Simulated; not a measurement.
**Run report: C$_{10}$O, geometry relaxation (part 1 of 2)**

System: C$_{10}$O (slab, 11 atoms in the cell).
Method: DFT PBE+D3(BJ), scalar-relativistic, plane waves, PAW, no spin polarisation.

The structure derives from a Materials Project entry. The input holds or restrains some coordinates. It belongs to a series of runs on one base structure; here: O over the place (0/4, 0/4) of the surface cell, its height relaxed.

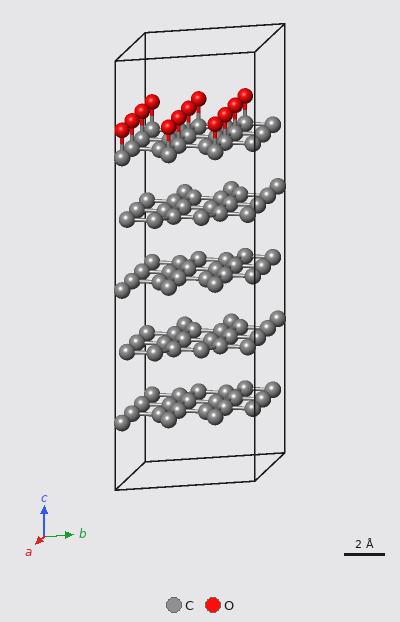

Fig. 1: The starting structure (ball-and-stick view of the 3 × 3 repeat of the cell, with the vacuum cut short, seen slightly off an axis). An atom can appear more than once, as a periodic image.

**Input**
```yaml
crystal:
  lattice:
    - [2.4655379958, 0.0, 0.0]
    - [-1.2327689979, 2.1341461202, 0.0]
    - [0.0, 0.0, 32.5979677131]
  atoms:
    - { symbol: C, position: [0.0833101794, 0.1666203587, 0.2607524516] }
    - { symbol: C, position: [0.4166898207, 0.8333796413, 0.2607524516] }
    - { symbol: C, position: [0.5833101794, 0.1666203587, 0.3650391123] }
    - { symbol: C, position: [0.9166898206, 0.8333796413, 0.3650391123] }
    - { symbol: C, position: [0.0833101794, 0.1666203587, 0.469323241] }
    - { symbol: C, position: [0.4166898207, 0.8333796413, 0.469323241] }
    - { symbol: C, position: [0.5833101794, 0.1666203587, 0.5736099016] }
    - { symbol: C, position: [0.9166898206, 0.8333796413, 0.5736099016] }
    - { symbol: C, position: [0.0833101794, 0.1666203587, 0.6778940303] }
    - { symbol: C, position: [0.4166898207, 0.8333796413, 0.6778940303] }
    - { symbol: O, position: [0.0833101794, 0.1666203587, 0.7214550281] }
basis:
  ecutwfc: 420
kpoints:
  mp_grid: { grid: [12, 12, 1] }
hamiltonian:
  xc: pbe
  dispersion: d3bj
scf:
  occupations: { method: gaussian, width: 0.1 }
output:
  forces: true
  eigenvalues: true
  write_density: true
  write_potential: true
  elf: true
  volumetric_format: npy
relax:
  adjacent_minimum: "off"
  f_tol: 0.02
  max_steps: 25
  constraints: [{ sites: [0, 1, 2, 3, 4, 5, 6, 7, 8, 9] }, { site: 10, fix: xy }]
efield:
  axis: 3
  dipole_correction: true
  ramp_width: 0.04
```

Run on 2 threads of AMD EPYC (Zen 5), 32 GiB of memory available, shared host.

Launched with:
```bash
dft run input.yaml --threads 2 --pin off --max-ram 5120MiB --backend cpu --events-out ev --progress --plain --runs-dir out
```

**The program's output**
```
Engine: dft, x86_64-unknown-linux-gnu
Pseudopotentials: kind: paw
Pseudopotential: C, paw, valence charge 4, recommended cutoff 420 eV (normal), C.paw
Pseudopotential: O, paw, valence charge 6, recommended cutoff 420 eV (normal), O.paw
Functional definition: PBE
  parameter kappa = 0.804
  parameter beta = 0.06672455060314922
  exchange = pbe_x(kappa = kappa, mu = beta*pi^2/3)
  correlation = pbe_c(beta = beta)
Crystal: 11 atoms, lattice volume = 171.525 Å³
Basis set: ecut = 420 eV, 3239 PW (Γ), exchange–correlation on 36×36×450 points (8 copies of the dense FFT grid, shifted against one another)
Bands: 34, of which v1, the nominal top of the filled ones, is band 23 counted from 1 (22 counted from 0)
Symmetry: 2 space group operations
Space group: Cm (ITA 8), of the structure as read, at distance tolerance 5.6e-5 Å
k-points: 43 of 144 (time reversal used)
Non-local potential: C, projectors of the file, l = 0: 2, l = 1: 2, l = 2: 1
Non-local potential: O, projectors of the file, l = 0: 2, l = 1: 2, l = 2: 1
PAW form: soft (Blöchl's): semilocal exchange-correlation on the pseudo side does not see the compensation charge
PAW one-centre angular grid: C, 110 points (default); XC on 64 Gauss nodes
PAW one-centre angular grid: O, 110 points (default); XC on 64 Gauss nodes
Initial density: superposition of atomic densities (neutral atoms: chi_scale 0, normalization atom), corrected by the library's trained network
Initial wavefunctions: pseudopotential atomic-orbital guess
Functional: x = pbe(κ = 0.804, μ = 0.2195149727645171), c = pbe(β = 0.06672455060314922)
SCF iter   1: F=—  HF=-3072.806584 eV  |F-HF|=—  |Δ(HF+E_count)|=         —  Δρ=1.06e-2  dr2=1.57e0  ethr=1.77e-3  p=-0.151 e·Å  D=-1.59e-1 V/Å  ΔV_dip=5.20 eV  dr2_dipole=1.12e0  V_vac-E_F(+/−)=8.71/3.51 eV  ⟨swp⟩=10.3  Hψ=9452  notcnv=0  defer=54
efield: sawtooth ramp at fractional position 0.9711 (placed from the atoms, in the widest stretch of the axis that holds none; the zero of the levels goes with the place), width 0.0400; the density the first Hamiltonian is built on has a dipole p = -0.151 e·Å; the dipole correction subtracts the counter field D = -1.59e-1 V/Å, which shifts the + side's vacuum level by +5.20 eV against the − side's; the planar-averaged density in the ramp window peaks in size at 2.4e-5 e/Å³
preconditioner: auto → LDOS  [insulator: Δε(μ)=0.135 eV  Ē_g=15.311 eV  σ=0.100 eV  W_gap=0.58  n_scr=22 (ndim 8)  ℏωp=19.2 eV  f_vac=0.447  D(μ)=1.36/eV (n_scr^D=12)  ε∞_Penn≈2.6  β→1.0]
SCF iter   2: F=—  HF=-3072.728022 eV  |F-HF|=—  |Δ(HF+E_count)|=   7.86e-2  Δρ=6.03e-3  dr2=3.52e-1  ethr=1.77e-3  p=-0.076 e·Å  D=-8.02e-2 V/Å  ΔV_dip=2.61 eV  dr2_dipole=1.17e-1  V_vac-E_F(+/−)=6.58/3.96 eV  ⟨swp⟩=3.1  Hψ=2661  notcnv=0  defer=185
SCF iter   3: F=—  HF=-3072.737019 eV  |F-HF|=—  |Δ(HF+E_count)|=   9.00e-3  Δρ=5.03e-3  dr2=4.57e-1  ethr=7.66e-4  p=-0.075 e·Å  D=-7.86e-2 V/Å  ΔV_dip=2.56 eV  dr2_dipole=1.62e-1  V_vac-E_F(+/−)=7.12/4.56 eV  ⟨swp⟩=3.7  Hψ=3193  notcnv=0  defer=189
SCF iter   4: F=—  HF=-3072.691146 eV  |F-HF|=—  |Δ(HF+E_count)|=   4.59e-2  Δρ=1.11e-3  dr2=3.04e-2  ethr=7.66e-4  p=-0.080 e·Å  D=-8.40e-2 V/Å  ΔV_dip=2.74 eV  dr2_dipole=1.64e-2  V_vac-E_F(+/−)=6.98/4.24 eV  ⟨swp⟩=2.9  Hψ=2187  notcnv=0  defer=174
SCF iter   5: F=—  HF=-3072.690885 eV  |F-HF|=—  |Δ(HF+E_count)|=   2.61e-4  Δρ=5.08e-4  dr2=4.72e-3  ethr=6.61e-5  p=-0.076 e·Å  D=-8.01e-2 V/Å  ΔV_dip=2.61 eV  dr2_dipole=4.20e-3  V_vac-E_F(+/−)=6.92/4.31 eV  ⟨swp⟩=1.6  Hψ=1446  notcnv=0  defer=174
SCF iter   6: F=—  HF=-3072.690681 eV  |F-HF|=—  |Δ(HF+E_count)|=   2.04e-4  Δρ=1.48e-4  dr2=1.68e-4  ethr=1.03e-5  p=-0.078 e·Å  D=-8.18e-2 V/Å  ΔV_dip=2.67 eV  dr2_dipole=3.64e-5  V_vac-E_F(+/−)=6.94/4.27 eV  ⟨swp⟩=1.8  Hψ=1546  notcnv=0  defer=171
SCF iter   7: F=—  HF=-3072.690674 eV  |F-HF|=—  |Δ(HF+E_count)|=   7.30e-6  Δρ=6.29e-5  dr2=6.52e-5  ethr=3.66e-7  p=-0.078 e·Å  D=-8.20e-2 V/Å  ΔV_dip=2.67 eV  dr2_dipole=6.18e-6  V_vac-E_F(+/−)=6.94/4.27 eV  ⟨swp⟩=1.9  Hψ=1860  notcnv=0  defer=171
iter 8 did not close the SCF: its close was put off until two iterations running show no level that it waits for move by more than its bar (scf_convergence_deferred on its scf_iter line)
SCF iter   8: F=-3072.690677 eV  HF=-3072.690678 eV  |F-HF|=1.01e-6  |Δ(HF+E_count)|=   4.23e-6  Δρ=1.69e-5  dr2=1.28e-6  ethr=2.17e-8  p=-0.078 e·Å  D=-8.21e-2 V/Å  ΔV_dip=2.68 eV  dr2_dipole=5.13e-7  V_vac-E_F(+/−)=6.95/4.27 eV  ⟨swp⟩=26.6  Hψ=16817  notcnv=0
SCF iter   9: F=-3072.690679 eV  HF=-3072.690678 eV  |F-HF|=1.95e-7  |Δ(HF+E_count)|=   2.20e-7  Δρ=5.87e-6  dr2=6.48e-8  ethr=2.77e-9  p=-0.078 e·Å  D=-8.21e-2 V/Å  ΔV_dip=2.68 eV  dr2_dipole=1.23e-9  V_vac-E_F(+/−)=6.95/4.27 eV  ⟨swp⟩=13.3  Hψ=11866  notcnv=0
SCF 1 converged in 9 iterations: F = -3072.690679 eV  dr2 = 6.48e-8
  greatest PAW one-centre occupation: 0.897 electrons in one spin orbital (limit 2), on the O atom at site 10 (counted from 0), in its partial waves of l = 0
relax step   1: F+E_penalty+E_count = -3072.69067860 eV  Δ(F+E_penalty+E_count) = +0.000e0 eV  max|allowed force component| = 2.321e0 eV/Å  Δτ_max = 0.0000 Å  (9 SCF iters, dr2 threshold 1.00e-5 eV, accepted)
Initial density: handed on by an earlier stage of this run
Initial wavefunctions: those handed on with the density
iter 1 solved again at ethr=1.87e-4 eV; its pass at ethr=3.10e-3 eV (dr2=8.58e-2 eV) is discarded
SCF iter   1: F=—  HF=-3072.751433 eV  |F-HF|=—  |Δ(HF+E_count)|=         —  Δρ=4.91e-3  dr2=8.66e-2  ethr=1.87e-4  p=-0.078 e·Å  D=-8.21e-2 V/Å  ΔV_dip=2.68 eV  dr2_dipole=5.38e-2  V_vac-E_F(+/−)=6.86/4.18 eV  ⟨swp⟩=1.2  Hψ=4237  notcnv=0  defer=135
efield: sawtooth ramp at fractional position 0.9711 (handed on by an earlier solve), width 0.0400; the density the first Hamiltonian is built on has a dipole p = -0.078 e·Å; the dipole correction subtracts the counter field D = -8.21e-2 V/Å, which shifts the + side's vacuum level by +2.68 eV against the − side's; the planar-averaged density in the ramp window peaks in size at 1.9e-6 e/Å³
preconditioner: auto → LDOS  [metal: Δε(μ)=0.090 eV  Ē_g=15.268 eV  σ=0.100 eV  W_gap=0.42  n_scr=22 (ndim 8)  ℏωp=19.2 eV  f_vac=0.446  D(μ)=1.09/eV (n_scr^D=10)  β→1.0]
SCF iter   2: F=—  HF=-3072.747789 eV  |F-HF|=—  |Δ(HF+E_count)|=   3.64e-3  Δρ=1.64e-3  dr2=6.60e-3  ethr=1.87e-4  p=-0.078 e·Å  D=-8.24e-2 V/Å  ΔV_dip=2.68 eV  dr2_dipole=2.15e-3  V_vac-E_F(+/−)=6.97/4.28 eV  ⟨swp⟩=2.1  Hψ=1835  notcnv=0  defer=135
SCF iter   3: F=—  HF=-3072.747537 eV  |F-HF|=—  |Δ(HF+E_count)|=   2.51e-4  Δρ=3.96e-4  dr2=5.46e-4  ethr=1.43e-5  p=-0.077 e·Å  D=-8.10e-2 V/Å  ΔV_dip=2.64 eV  dr2_dipole=3.82e-6  V_vac-E_F(+/−)=6.90/4.26 eV  ⟨swp⟩=2.1  Hψ=2297  notcnv=0  defer=138
SCF iter   4: F=—  HF=-3072.747429 eV  |F-HF|=—  |Δ(HF+E_count)|=   1.08e-4  Δρ=9.86e-5  dr2=2.99e-5  ethr=1.19e-6  p=-0.077 e·Å  D=-8.12e-2 V/Å  ΔV_dip=2.65 eV  dr2_dipole=5.72e-6  V_vac-E_F(+/−)=6.92/4.27 eV  ⟨swp⟩=2.1  Hψ=2305  notcnv=0  defer=137
SCF iter   5: F=-3072.747441 eV  HF=-3072.747440 eV  |F-HF|=1.42e-6  |Δ(HF+E_count)|=   1.09e-5  Δρ=2.86e-5  dr2=2.43e-6  ethr=6.49e-8  p=-0.077 e·Å  D=-8.12e-2 V/Å  ΔV_dip=2.65 eV  dr2_dipole=2.51e-7  V_vac-E_F(+/−)=6.92/4.27 eV  ⟨swp⟩=24.0  Hψ=15708  notcnv=0
SCF 2 converged in 5 iterations: F = -3072.747441 eV  dr2 = 2.43e-6
  Residual-converged pass: ⟨swp⟩=1.0  Hψ=1634  notcnv=0  max |occ|·‖R‖ = 7.0e-9 eV (tolerance 1.0e-8 eV)  dr2=2.43e-6  dr2_onsite=1.12e-8  max |Δocc| = 1.3e-10
relax step   2: F+E_penalty+E_count = -3072.74744130 eV  Δ(F+E_penalty+E_count) = -5.676e-2 eV  max|allowed force component| = 1.260e0 eV/Å  Δτ_max = 0.0320 Å  (5 SCF iters, dr2 threshold 1.00e-4 eV, accepted)
SCF iter   1: F=—  HF=-3072.781300 eV  |F-HF|=—  |Δ(HF+E_count)|=         —  Δρ=6.12e-3  dr2=1.18e-1  ethr=2.93e-3  p=-0.077 e·Å  D=-8.12e-2 V/Å  ΔV_dip=2.65 eV  dr2_dipole=7.05e-2  V_vac-E_F(+/−)=6.81/4.17 eV  ⟨swp⟩=2.4  Hψ=2452  notcnv=0  defer=111
efield: sawtooth ramp at fractional position 0.9711 (handed on by an earlier solve), width 0.0400; the density the first Hamiltonian is built on has a dipole p = -0.077 e·Å; the dipole correction subtracts the counter field D = -8.12e-2 V/Å, which shifts the + side's vacuum level by +2.65 eV against the − side's; the planar-averaged density in the ramp window peaks in size at 2.1e-6 e/Å³
preconditioner: auto → LDOS  [metal: Δε(μ)=0.049 eV  Ē_g=15.201 eV  σ=0.100 eV  W_gap=0.27  n_scr=22 (ndim 8)  ℏωp=19.2 eV  f_vac=0.445  D(μ)=1.35/eV (n_scr^D=12)  β→1.0]
SCF iter   2: F=—  HF=-3072.776405 eV  |F-HF|=—  |Δ(HF+E_count)|=   4.90e-3  Δρ=1.51e-3  dr2=1.24e-2  ethr=2.56e-4  p=-0.077 e·Å  D=-8.13e-2 V/Å  ΔV_dip=2.65 eV  dr2_dipole=5.66e-3  V_vac-E_F(+/−)=6.95/4.30 eV  ⟨swp⟩=2.1  Hψ=2239  notcnv=0  defer=152
SCF iter   3: F=—  HF=-3072.776038 eV  |F-HF|=—  |Δ(HF+E_count)|=   3.67e-4  Δρ=3.86e-4  dr2=6.41e-4  ethr=2.69e-5  p=-0.076 e·Å  D=-8.06e-2 V/Å  ΔV_dip=2.63 eV  dr2_dipole=1.53e-5  V_vac-E_F(+/−)=6.88/4.26 eV  ⟨swp⟩=2.1  Hψ=1993  notcnv=0  defer=153
SCF iter   4: F=—  HF=-3072.775929 eV  |F-HF|=—  |Δ(HF+E_count)|=   1.09e-4  Δρ=1.28e-4  dr2=7.75e-5  ethr=1.39e-6  p=-0.076 e·Å  D=-8.04e-2 V/Å  ΔV_dip=2.62 eV  dr2_dipole=1.25e-6  V_vac-E_F(+/−)=6.89/4.27 eV  ⟨swp⟩=2.0  Hψ=2193  notcnv=0  defer=151
SCF iter   5: F=-3072.775933 eV  HF=-3072.775931 eV  |F-HF|=1.81e-6  |Δ(HF+E_count)|=   2.29e-6  Δρ=3.38e-5  dr2=2.75e-6  ethr=1.68e-7  p=-0.076 e·Å  D=-8.06e-2 V/Å  ΔV_dip=2.63 eV  dr2_dipole=7.95e-8  V_vac-E_F(+/−)=6.90/4.27 eV  ⟨swp⟩=24.7  Hψ=17441  notcnv=0
SCF 3 converged in 5 iterations: F = -3072.775933 eV  dr2 = 2.75e-6
relax step   3: F+E_penalty+E_count = -3072.77593300 eV  Δ(F+E_penalty+E_count) = -2.849e-2 eV  max|allowed force component| = 2.171e-1 eV/Å  Δτ_max = 0.0400 Å  (5 SCF iters, dr2 threshold 9.92e-5 eV, accepted)
SCF iter   1: F=—  HF=-3072.777394 eV  |F-HF|=—  |Δ(HF+E_count)|=         —  Δρ=1.58e-3  dr2=7.37e-3  ethr=1.46e-4  p=-0.076 e·Å  D=-8.06e-2 V/Å  ΔV_dip=2.63 eV  dr2_dipole=4.10e-3  V_vac-E_F(+/−)=6.87/4.25 eV  ⟨swp⟩=1.9  Hψ=2253  notcnv=0  defer=48
efield: sawtooth ramp at fractional position 0.9711 (handed on by an earlier solve), width 0.0400; the density the first Hamiltonian is built on has a dipole p = -0.076 e·Å; the dipole correction subtracts the counter field D = -8.06e-2 V/Å, which shifts the + side's vacuum level by +2.63 eV against the − side's; the planar-averaged density in the ramp window peaks in size at 2.0e-6 e/Å³
preconditioner: auto → LDOS  [metal: Δε(μ)=0.047 eV  Ē_g=15.187 eV  σ=0.100 eV  W_gap=0.26  n_scr=22 (ndim 8)  ℏωp=19.2 eV  f_vac=0.444  D(μ)=1.55/eV (n_scr^D=12)  β→1.0]
SCF iter   2: F=—  HF=-3072.777020 eV  |F-HF|=—  |Δ(HF+E_count)|=   3.75e-4  Δρ=2.65e-4  dr2=1.31e-4  ethr=1.60e-5  p=-0.077 e·Å  D=-8.08e-2 V/Å  ΔV_dip=2.64 eV  dr2_dipole=2.08e-6  V_vac-E_F(+/−)=6.91/4.27 eV  ⟨swp⟩=2.0  Hψ=2015  notcnv=0  defer=65
SCF iter   3: F=—  HF=-3072.777024 eV  |F-HF|=—  |Δ(HF+E_count)|=   4.42e-6  Δρ=1.25e-4  dr2=4.48e-5  ethr=2.84e-7  p=-0.076 e·Å  D=-8.04e-2 V/Å  ΔV_dip=2.62 eV  dr2_dipole=5.40e-7  V_vac-E_F(+/−)=6.89/4.27 eV  ⟨swp⟩=2.7  Hψ=2375  notcnv=0  defer=65
SCF iter   4: F=—  HF=-3072.777017 eV  |F-HF|=—  |Δ(HF+E_count)|=   7.16e-6  Δρ=2.57e-5  dr2=2.97e-6  ethr=9.73e-8  p=-0.076 e·Å  D=-8.05e-2 V/Å  ΔV_dip=2.62 eV  dr2_dipole=9.13e-9  V_vac-E_F(+/−)=6.89/4.27 eV  ⟨swp⟩=2.0  Hψ=2026  notcnv=0  defer=57
iter 5 did not close the SCF: its close was put off until two iterations running show no level that it waits for move by more than its bar (scf_convergence_deferred on its scf_iter line)
SCF iter   5: F=-3072.777019 eV  HF=-3072.777019 eV  |F-HF|=8.49e-7  |Δ(HF+E_count)|=   1.59e-6  Δρ=9.69e-6  dr2=2.24e-7  ethr=6.40e-9  p=-0.076 e·Å  D=-8.05e-2 V/Å  ΔV_dip=2.63 eV  dr2_dipole=2.27e-8  V_vac-E_F(+/−)=6.89/4.27 eV  ⟨swp⟩=21.1  Hψ=14085  notcnv=0
iter 6 did not close the SCF: its close was put off until two iterations running show no level that it waits for move by more than its bar (scf_convergence_deferred on its scf_iter line)
SCF iter   6: F=-3072.777020 eV  HF=-3072.777019 eV  |F-HF|=1.36e-7  |Δ(HF+E_count)|=   8.88e-7  Δρ=2.36e-6  dr2=4.78e-9  ethr=4.87e-10  p=-0.076 e·Å  D=-8.05e-2 V/Å  ΔV_dip=2.63 eV  dr2_dipole=5.27e-11  V_vac-E_F(+/−)=6.90/4.27 eV  ⟨swp⟩=13.7  Hψ=11697  notcnv=0
SCF iter   7: F=-3072.777020 eV  HF=-3072.777020 eV  |F-HF|=5.05e-9  |Δ(HF+E_count)|=   1.32e-7  Δρ=6.46e-7  dr2=6.97e-10  ethr=1.04e-11  p=-0.076 e·Å  D=-8.05e-2 V/Å  ΔV_dip=2.63 eV  dr2_dipole=1.86e-14  V_vac-E_F(+/−)=6.90/4.27 eV  ⟨swp⟩=11.2  Hψ=10131  notcnv=0
SCF 4 converged in 7 iterations: F = -3072.777020 eV  dr2 = 6.97e-10
relax step   4: F+E_penalty+E_count = -3072.77701962 eV  Δ(F+E_penalty+E_count) = -1.087e-3 eV  max|allowed force component| = 1.354e-2 eV/Å  Δτ_max = 0.0096 Å  (7 SCF iters, dr2 threshold 2.94e-6 eV, accepted)
iter 1 solved again at ethr=2.46e-12 eV; its pass at ethr=3.10e-3 eV (dr2=1.13e-9 eV) is discarded
SCF iter   1: F=—  HF=-3072.777025 eV  |F-HF|=—  |Δ(HF+E_count)|=         —  Δρ=1.07e-6  dr2=1.05e-9  ethr=2.46e-12  p=-0.076 e·Å  D=-8.05e-2 V/Å  ΔV_dip=2.63 eV  dr2_dipole=3.76e-11  V_vac-E_F(+/−)=6.90/4.27 eV  ⟨swp⟩=2.4  Hψ=5017  notcnv=0
efield: sawtooth ramp at fractional position 0.9711 (handed on by an earlier solve), width 0.0400; the density the first Hamiltonian is built on has a dipole p = -0.076 e·Å; the dipole correction subtracts the counter field D = -8.05e-2 V/Å, which shifts the + side's vacuum level by +2.63 eV against the − side's; the planar-averaged density in the ramp window peaks in size at 1.8e-6 e/Å³
preconditioner: auto → LDOS  [metal: Δε(μ)=0.017 eV  Ē_g=15.189 eV  σ=0.100 eV  W_gap=0.09  n_scr=22 (ndim 8)  ℏωp=19.2 eV  f_vac=0.444  D(μ)=1.55/eV (n_scr^D=12)  β→1.0]
SCF iter   2: F=-3072.777020 eV  HF=-3072.777020 eV  |F-HF|=2.39e-9  |Δ(HF+E_count)|=   5.57e-6  Δρ=9.34e-7  dr2=1.94e-9  ethr=2.28e-12  p=-0.076 e·Å  D=-8.05e-2 V/Å  ΔV_dip=2.63 eV  dr2_dipole=1.66e-10  V_vac-E_F(+/−)=6.90/4.27 eV  ⟨swp⟩=11.9  Hψ=10461  notcnv=0
SCF 5 converged in 2 iterations: F = -3072.777020 eV  dr2 = 1.94e-9
relax step   5: F+E_penalty+E_count = -3072.77701962 eV  Δ(F+E_penalty+E_count) = +1.135e-9 eV  max|allowed force component| = 1.352e-2 eV/Å  Δτ_max = 0.0000 Å  (2 SCF iters, accepted)
```

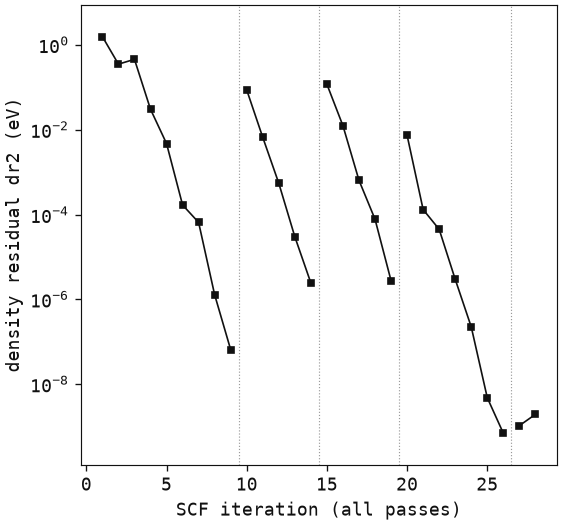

Fig. 2: Convergence of the self-consistent field: density residual dr2 against the SCF iteration. The dotted lines part the SCF passes of the relaxation: geometry steps, rejected trials and re-solves on a re-selected basis. The 5 passes take 2 to 9 iterations each, 28 in all.

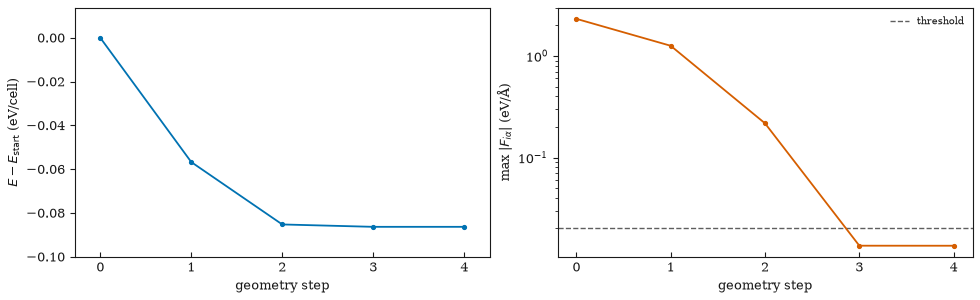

Fig. 3: Progress of the restrained relaxation, step by step (the first geometry is step 0 here and step 1 in the log).

Timing: the PBE+D3(BJ) relaxation behind this (11 atoms in its input) needed 19 s on 2 threads of AMD EPYC 9R45 (Zen 5). The machine was shared, so the time is rough. The program was a development build.
